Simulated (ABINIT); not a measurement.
System: zincblende CrN, space group F-43m, 2 atoms in the primitive cell.

Space group F-43m (No. 216). a = 4.400 Å, b = 4.400 Å, c = 4.400 Å, α = 90.00°, β = 90.00°, γ = 90.00°
```json
{"atom": "Cr", "site": "4c", "symmetry": "-43m", "x": "0.2500", "y": "0.2500", "z": "0.2500"}
{"atom": "N", "site": "4a", "symmetry": "-43m", "x": "0.0000", "y": "0.0000", "z": "0.0000"}
```

Level of theory: PBEsol, PseudoDojo NC SR PBEsol v0.4.1 standard, collinear spin, ferromagnetic start, no spin-orbit coupling, 10×10×10 k mesh, 1279 eV cutoff, Fermi-Dirac smearing of 0.05 eV; code ABINIT 10.8.3 (patched build).

What does the calculation give for the electronic structure? The path is Γ–X–W–K–Γ–L–U–W–L–K.

A metal: 1 spin-up and 1 spin-down bands cross the Fermi level along this path. Bands cross the Fermi level on Γ–X, X–W, K–Γ, Γ–L, L–U, W–L and L–K, and not on W–K and U–W. At U the nearest levels lie 0.14 eV below and 1.02 eV above the Fermi level.

The run ends ferromagnetic, with 1.95 μB a cell. A cell with one magnetic atom can't hold antiferromagnetic order, which such compounds often take. The k mesh is thin for a metal, so its Fermi level is uncertain. The cell is at −8 GPa in this functional. The cell comes from a database of computed structures, and whether it is the stable form of this composition wasn't checked. Bands are joined in order of energy, so crossings between the computed points show as kinks or gaps.

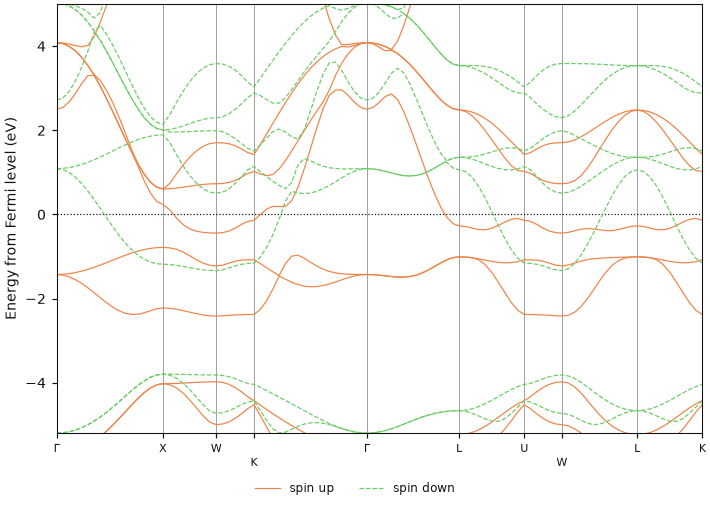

Band structure. Energies are counted from the Fermi level. The path runs straight from each named point to the next.

The PBEsol band structure behind this (2 atoms in its input) took 4.8 min on one thread of Arm Neoverse V1. Command: `abinit run.abi > log 2>&1`. The host was shared, so the time is rough.
